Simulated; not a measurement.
HfS (space group P-6m2, No. 187): the end point of a relaxation with DFT PBE, scalar-relativistic, plane waves, PAW.

```
CELL_PARAMETERS angstrom
3.39775 0.00000 0.00000
-1.69888 2.94254 0.00000
0.00000 0.00000 3.45219
ATOMIC_POSITIONS crystal
Hf 0.00000 0.00000 0.00000
S 0.66667 0.33333 0.50000
```

Bonds are taken as Hf–S below 2.9 Å. Simplification: prune 0- and 1-connected atoms, fold 2-connected ones into links.

Derive the underlying net.

The result is a uninodal 6-connected, three-periodic net: Hf and S are 6-connected nodes. It is the acs net, known from WC. It is a single net, without interpenetration.

| node | links | point symbol | coordination sequence |
| --- | --- | --- | --- |
| Hf and S | 6 | 4⁹·6⁶ | 6 20 42 74 114 164 222 290 366 452 |

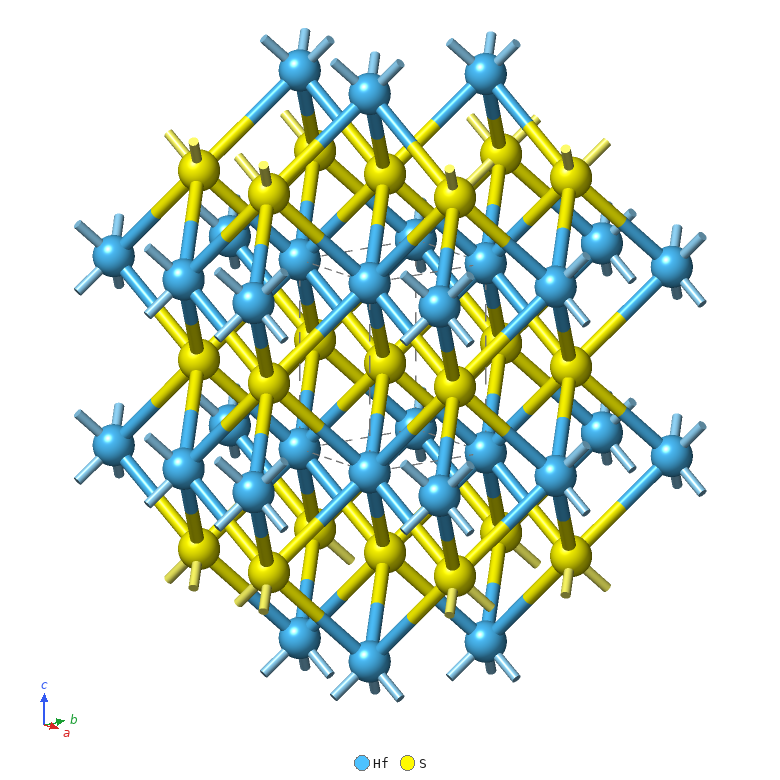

Nodes are coloured by element. Short stubs are edges that leave the cut-out.

The PBE cell relaxation behind this (2 atoms in its input) took 97 s of wall time on one thread of Intel Xeon Platinum 8375C (Ice Lake), with a peak memory of 0.61 GiB. The host was shared, so the time is rough. The program was a development build.
